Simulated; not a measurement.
## Run report: CaO2, GW calculation

- system: CaO2 (3 atoms in the cell)
- method: DFT, PBE, plane waves, PAW, no spin polarisation

The structure derives from a Materials Project entry. The geometry comes from this level: r2SCAN. It belongs to a series of runs on one base structure; here: G0W0 settings. Figures and captions count atoms from 1; the log counts them from 0 in places.

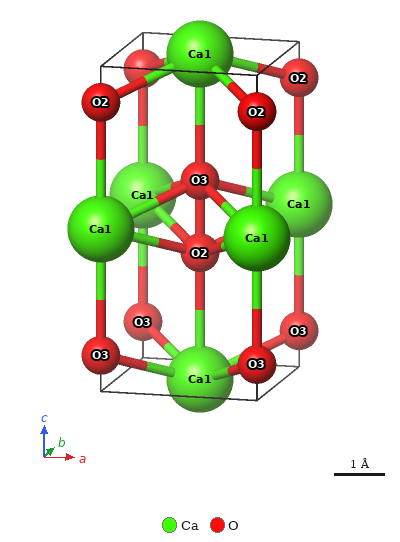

The structure (ball-and-stick view of the cell 2 times as large as that of the calculation, set on its symmetry axes, seen slightly off an axis; atoms are numbered from 1 in the order of the input). An atom can appear more than once, as a periodic image.

Input file:
```yaml
crystal:
  lattice:
    - [-1.6342331338, 1.6342331338, 3.3668829369]
    - [1.6342331338, -1.6342331338, 3.3668829369]
    - [1.6342331338, 1.6342331338, -3.3668829369]
  atoms:
    - { symbol: Ca, position: [0.5, 0.5, 0.0] }
    - { symbol: O, position: [0.8889942297, 0.8889942297, 0.0] }
    - { symbol: O, position: [0.1110057703, 0.1110057703, 0.0] }
kpoints:
  mp_grid: { grid: [4, 4, 4] }
hamiltonian:
  xc: pbe
scf:
  occupations: { method: fixed }
gw:
  n_empty_bands: 30
  ecut_chi: 40
  qp_bands: [v1, c1]
  qp_kpoints: band_edges
  screening: { model: contour_deformation }
```

Hardware: 4 threads of Arm Neoverse V2, 24 GiB of memory available, shared host.

Run as:
```bash
dft run input.yaml --threads 4 --pin off --max-ram 4608MiB --backend cpu --events-out ev --progress --plain --runs-dir out
```

The program's output:
```
Engine: dft, aarch64-unknown-linux-gnu
Pseudopotentials: kind: paw
Pseudopotential: Ca, paw, valence charge 10, recommended cutoff 420 eV (normal), Ca.paw
Pseudopotential: O, paw, valence charge 6, recommended cutoff 420 eV (normal), O.paw
Functional definition: PBE
  parameter kappa = 0.804
  parameter beta = 0.06672455060314922
  exchange = pbe_x(kappa = kappa, mu = beta*pi^2/3)
  correlation = pbe_c(beta = beta)
Crystal: 3 atoms, lattice volume = 35.968 Å³
Basis set: ecut = 420 eV, 719 PW (Γ)
Bands: 15, of which v1, the nominal top of the filled ones, is band 11 counted from 1 (10 counted from 0)
Symmetry: 16 space group operations
Space group: I4/mmm (ITA 139), of the structure as read, at distance tolerance 3.3e-5 Å
k-points: 13 of 64
Non-local potential: Ca, projectors of the file, l = 0: 3, l = 1: 2, l = 2: 2
Non-local potential: O, projectors of the file, l = 0: 2, l = 1: 2, l = 2: 1
PAW form: soft (Blöchl's): semilocal exchange-correlation on the pseudo side does not see the compensation charge
PAW one-centre angular grid: Ca, 110 points (default); XC on 64 Gauss nodes
PAW one-centre angular grid: O, 110 points (default); XC on 64 Gauss nodes
Initial density: superposition of atomic densities (neutral atoms: chi_scale 0, normalization atom), corrected by the library's trained network
Initial wavefunctions: pseudopotential atomic-orbital guess
Functional: x = pbe(κ = 0.804, μ = 0.2195149727645171), c = pbe(β = 0.06672455060314922)
SCF iter   1: F=—  HF=-2952.390260 eV  |F-HF|=—  |Δ(HF+E_count)|=         —  Δρ=4.91e-3  dr2=3.61e-3  ethr=1.77e-3  ⟨swp⟩=4.1  Hψ=1038  notcnv=0  defer=12
preconditioner: auto → none  [insulator: Δε(μ)=3.163 eV  Ē_g=17.086 eV  n_scr=10 (ndim 8)  ℏωp=27.7 eV  f_vac=0.000  ε∞_Penn≈3.6]
SCF iter   2: F=—  HF=-2952.391227 eV  |F-HF|=—  |Δ(HF+E_count)|=   9.67e-4  Δρ=2.53e-3  dr2=1.07e-3  ethr=1.64e-5  ⟨swp⟩=2.7  Hψ=434  notcnv=0  defer=25
SCF iter   3: F=—  HF=-2952.391540 eV  |F-HF|=—  |Δ(HF+E_count)|=   3.14e-4  Δρ=1.28e-3  dr2=3.25e-4  ethr=4.87e-6  ⟨swp⟩=2.0  Hψ=301  notcnv=0  defer=26
SCF iter   4: F=—  HF=-2952.391611 eV  |F-HF|=—  |Δ(HF+E_count)|=   7.02e-5  Δρ=2.51e-4  dr2=1.50e-5  ethr=1.48e-6  ⟨swp⟩=2.0  Hψ=281  notcnv=0  defer=21
SCF iter   5: F=—  HF=-2952.391613 eV  |F-HF|=—  |Δ(HF+E_count)|=   2.60e-6  Δρ=4.19e-5  dr2=3.58e-7  ethr=6.80e-8  ⟨swp⟩=2.3  Hψ=293  notcnv=0  defer=4
SCF iter   6: F=-2952.391613 eV  HF=-2952.391613 eV  |F-HF|=1.96e-8  |Δ(HF+E_count)|=   2.51e-7  Δρ=1.47e-5  dr2=5.20e-8  ethr=4.55e-10  ⟨swp⟩=4.4  Hψ=802  notcnv=0
SCF 1 converged in 6 iterations: F = -2952.391613 eV  dr2 = 5.20e-8
  greatest PAW one-centre occupation: 0.995 electrons in one spin orbital (limit 2), on the Ca atom at site 0 (counted from 0), in its partial waves of l = 0
NSCF: frozen V_eff on 13 k-points
G₀W₀ screening: q 1/13
G₀W₀ screening: q 2/13 (q-point 5)
G₀W₀ screening: q 3/13 (q-point 4)
G₀W₀ screening: q 4/13 (q-point 7)
G₀W₀ screening: q 5/13 (q-point 10)
G₀W₀ screening: q 6/13 (q-point 2)
G₀W₀ screening: q 7/13 (q-point 6)
G₀W₀ screening: q 8/13 (q-point 11)
G₀W₀ screening: q 9/13 (q-point 12)
G₀W₀ screening: q 10/13 (q-point 3)
G₀W₀ screening: q 11/13 (q-point 8)
G₀W₀ screening: q 12/13 (q-point 9)
G₀W₀ screening: q 13/13
G₀W₀ self-energy: k 1/9
G₀W₀ self-energy: k 2/9
G₀W₀ self-energy: k 3/9
G₀W₀ self-energy: k 4/9
G₀W₀ self-energy: k 5/9
G₀W₀ self-energy: k 6/9
G₀W₀ self-energy: k 7/9
G₀W₀ self-energy: k 8/9
G₀W₀ self-energy: k 9/9
G₀W₀ screening: q 1/13
G₀W₀ screening: q 2/13 (q-point 5)
G₀W₀ screening: q 3/13 (q-point 4)
G₀W₀ screening: q 4/13 (q-point 7)
G₀W₀ screening: q 5/13 (q-point 10)
G₀W₀ screening: q 6/13 (q-point 2)
G₀W₀ screening: q 7/13 (q-point 6)
G₀W₀ screening: q 8/13 (q-point 11)
G₀W₀ screening: q 9/13 (q-point 12)
G₀W₀ screening: q 10/13 (q-point 3)
G₀W₀ screening: q 11/13 (q-point 8)
G₀W₀ screening: q 12/13 (q-point 9)
G₀W₀ screening: q 13/13
G₀W₀ self-energy: k 10/11
G₀W₀ self-energy: k 11/11
NSCF: frozen V_eff on 1 k-points
NSCF: frozen V_eff on 1 k-points
SCF converged after 6 iterations
Free energy (F): -2952.391613 eV
Harris-Foulkes:  -2952.391613 eV  (|F-HF|=1.96e-8)
Internal energy: -2952.391613 eV  (E = F + TS)
E sigma→0 (E₀):  -2952.391613 eV
Fermi energy:    8.019834 eV
--- Per-component energies (eV) ---
  E_band       = -125.412998
  E_kinetic    = 629.377990
  E_local      = -1264.204691  (includes V_loc(G=0)·N_el)
  E_nonlocal   = 159.919969
  E_hartree    = 422.744004
  E_xc         = -286.193295
  E_vxc        = -361.304246  (∫ρ·V_xc dr)
  E_paw        = -1173.474036  (= ΣΔE_a)
  E_vpaw       = -134.698040  (= ΣTr[D̂ρ^β])
  E_aug_tail   = 0.004828  (compensation charges beyond the density's cutoff)
  E_ewald      = -1440.566384
  E_smearing   = -0.000000  (= −TS)
  E_closure    = 0.000000  (closes the sum)
  Σ components = -2952.391613   (vs F -2952.391613, Δ=0.00e0)
--- Band table (eV; the first three rows and the last of 13) ---
  k-point 0: bands = ["-30.9924", "-13.2031", "-11.9363", "-11.8630", "-11.8630", "-6.2787", "1.3187", "4.5745", "4.5745", "6.9267", "6.9267", "11.7517", "12.7662", "13.8516", "14.9114"]
  k-point 1: bands = ["-30.9316", "-13.7893", "-12.0668", "-11.9025", "-11.1927", "-6.4421", "1.6790", "3.3169", "4.2454", "6.0949", "7.5993", "12.5802", "14.1259", "14.7628", "14.9121"]
  k-point 2: bands = ["-30.8758", "-13.0270", "-12.3187", "-12.2668", "-11.9081", "-6.4568", "2.4825", "3.3092", "4.1369", "5.3785", "7.3152", "12.2880", "15.2185", "15.4779", "15.7075"]
  k-point 12: bands = ["-30.9756", "-13.0028", "-12.3069", "-11.8902", "-11.8902", "-6.7034", "3.1536", "4.1395", "4.1395", "8.0198", "8.0198", "11.1730", "11.2243", "14.3407", "15.2143"]
--- G₀W₀: contour deformation, 6 samples at zero and on the imaginary axis and 1 off it, 64 q-points, 30 empty bands' worth ---
  eigenvalues of the whole cell's RPA ε∞ on this k-mesh (on a slab, of 1 + 4πα/V) = 3.3717, 3.3717, 3.5804; static W/v taken at q = 0 is 0.291298
  bands read: the sum over 41 bands ends inside a degenerate multiplet in 2 slots, whose members it reads at an even weight; the widest, k=0: bands 41 to 42 (counted from 1) at 1/2 each
  gw.qp_kpoints: band_edges: 11 of 13 stored k-points solved, in 2 passes; an edge of the gap read off the rows below is read off those points alone
    valence top: of the k-points left out ik 3 came nearest to being solved in a further pass, in band 11 (counted from 1, as in the quasiparticle table): it holds the edge there only if its correction is more favourable than any solved in that band by at least 0.664 eV; those differ by 0.182 eV
    conduction bottom: of the k-points left out ik 3 came nearest to being solved in a further pass, in band 12 (counted from 1, as in the quasiparticle table): it holds the edge there only if its correction is more favourable than any solved in that band by at least 0.821 eV; those differ by 0.658 eV
  `?` marks the rows in doubt; gw_qp.tsv's column doubts and the gw_qp event give each row's grounds
    ik  band        ε_KS         Σx   Σc(E_QP)       V_xc       Z   E_QP_lin       E_QP  E_QP is
     0    11      6.9267   -25.5270     4.9119   -19.6065  0.7686     5.8978     5.9181  root
     0    12     11.7517    -6.9901    -4.5542   -13.6535  0.8324    13.9284    13.8609  root
     1    11      7.5993   -26.7207     4.9410   -20.8137  0.7759     6.6178     6.6334  root
     1    12     12.5802   -14.0661    -5.1316   -21.7349  0.7588    15.3153    15.1176  root ?
     4    11      7.4000   -26.1059     4.8504   -20.3011  0.7752     6.4299     6.4455  root
     4    12     11.8126   -12.7885    -4.7276   -19.8701  0.7818    14.3043    14.1666  root ?
     5    11      7.8248   -27.0472     4.9760   -21.1402  0.7769     6.8799     6.8939  root
     5    12     11.3004   -11.8669    -4.5074   -18.6136  0.7949    13.6351    13.5396  root
     6    11      7.4413   -26.4082     4.9046   -20.5187  0.7753     6.4398     6.4565  root
     6    12     11.3539   -12.1170    -4.5152   -18.8753  0.7928    13.6950    13.5969  root
     7    11      6.4512   -24.7408     4.8516   -18.8511  0.7657     5.3886     5.4130  root
     7    12     11.5236   -12.2996    -4.6425   -19.2541  0.7880    13.9496    13.8356  root ?
     8    11      7.5067   -26.3693     4.8868   -20.5546  0.7748     6.5641     6.5788  root
     8    12     11.2314   -12.1430    -4.4081   -18.6584  0.7955    13.4185    13.3386  root
     9    11      7.9296   -27.0944     4.9244   -21.2789  0.7781     7.0261     7.0385  root
     9    12     11.3510   -12.5789    -4.4312   -19.1766  0.7912    13.6077    13.5175  root
    10    11      7.8011   -26.9440     4.9552   -21.0590  0.7769     6.8573     6.8713  root
    10    12     12.3132   -14.0607    -4.9083   -21.4236  0.7654    14.9433    14.7677  root ?
    11    11      7.6672   -26.4699     4.8405   -20.7289  0.7771     6.7535     6.7666  root
    11    12     11.9026   -13.7268    -4.6742   -20.7091  0.7754    14.3541    14.2108  root ?
    12    11      8.0198   -27.1193     4.8769   -21.3862  0.7791     7.1524     7.1636  root
    12    12     11.1730    -6.5935    -4.3465   -12.8197  0.8379    13.0986    13.0527  root
```

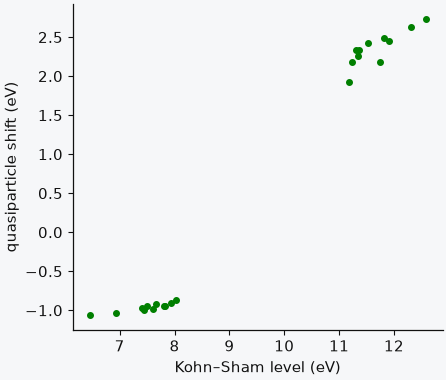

Quasiparticle corrections (linearised) against the Kohn–Sham levels, for the bands and k-points computed. On this mesh the gap goes from 3.15 to 5.89 eV.

Results in brief:

- outcome: converged
- space group (tolerance 0.01 Å): I4/mmm (139)
- electrons treated: 22
- free energy: −2952.3916 eV
- Fermi energy: 8.020 eV
- gap on the k-point mesh: 3.15 eV
- quasiparticle gap on the mesh: 5.89 eV
- wall time: 1.9 s (CPU time 5.8 s)
- peak memory: 0.26 GiB

Notes:

Settings chosen away from the usual ones: G0W0 settings. The GW levels are not extrapolated in basis or mesh. So coarse a mesh can miss the band edges, so the true gap of this method can be much smaller, or zero. The k-point mesh is coarse for a cell of this size, so the results may not be converged.
